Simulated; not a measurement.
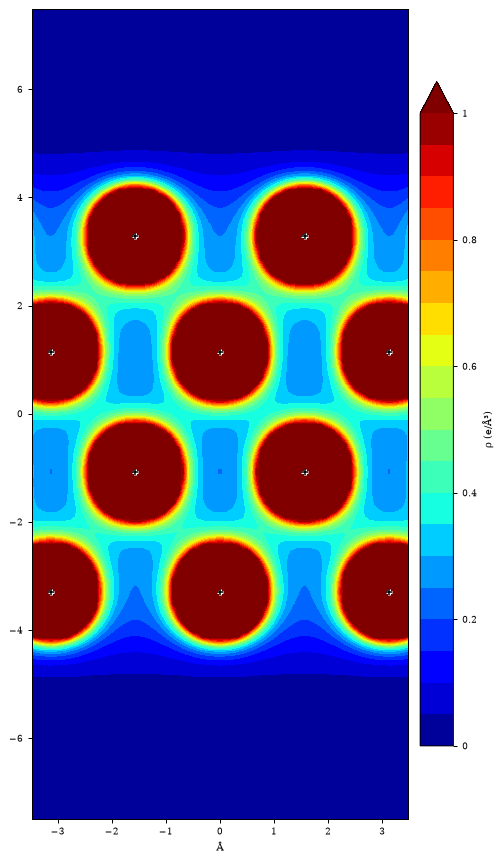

The valence charge density (pseudo) on a plane through atoms (crosses mark nuclei in the plane).

All numbers below come from DFT PBE+D3(BJ), scalar-relativistic, plane waves, PAW.

Candidates:
A. Mo (slab), a = 5.42 Å, b = 5.42 Å, c = 23.64 Å, α = 90.00°, β = 90.00°, γ = 109.47°. Relaxed with some atoms held in place (force components of up to 0.5 eV/Å remain on those); computed without spin polarisation.
B. ZnMo$_{16}$ (slab), a = 5.42 Å, b = 5.42 Å, c = 25.64 Å, α = 90.00°, β = 90.00°, γ = 109.47°. Relaxed with some atoms held in place (force components of up to 0.5 eV/Å remain on those); computed without spin polarisation.

Which candidate gave the map?

Answer. Candidate A: Mo on the (11̄0) plane of the calculation cell, a cut from vacuum to vacuum, which holds Mo. Mo–Mo (2.65 Å): ρ is about 0.44 e/Å³ halfway. Mo–Mo (2.71 Å): ρ at the midpoint is about 0.4 e/Å³.

Time and hardware: of two timed runs behind this (PBE+D3(BJ) relaxation; inputs of 16 to 17 atoms), the shorter took 5.4 min of wall time and the longer 10 min, on 2 threads of AMD EPYC 7R43 (Zen 3) or Intel Xeon Platinum 8259CL (Skylake/Cascade Lake). The hosts were shared, and the program was a development build.
